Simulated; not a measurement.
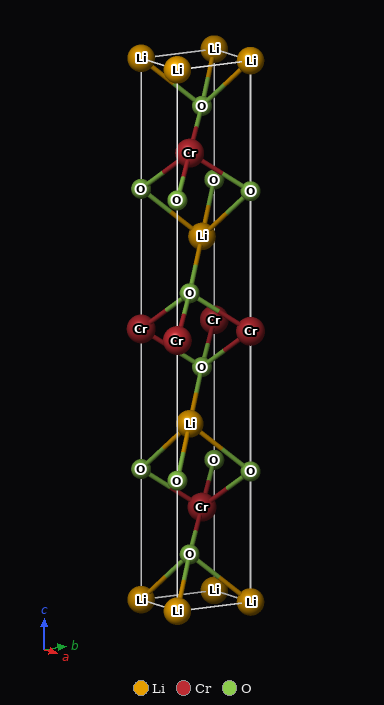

The crystal in a ball-and-stick representation, seen slightly off an axis. The wireframe shows the conventional unit cell.

Counted as bonded: Cr–O up to 2.53 Å, Li–O up to 2.52 Å (cut-off distances).

Question: Formula?

Answer: LiCrO2. The cell holds 3 Li, 3 Cr, 6 O, counting shared atoms by their share.

Question: Which Bravais lattice does it have?

Answer: Rhombohedral (trigonal R) lattice; the crystal system is trigonal.

Question: Describe the bonded network.

Answer: With all bonds counted the structure is a three-dimensional framework. Leaving out the bonds to Li, what remains is CrO2 layers parallel to (001).

The cell started as a structure as deposited in the Crystallography Open Database. The geometry was optimised with DFT PBE, scalar-relativistic, plane waves, PAW.

Run time: a run of the PBE cell relaxation behind this (4 atoms in its input) took 1.7 min (wall time) on one thread of Intel Xeon Platinum 8375C (Ice Lake), with a peak memory of 0.57 GiB. The host was shared with other jobs. The program was a development build.
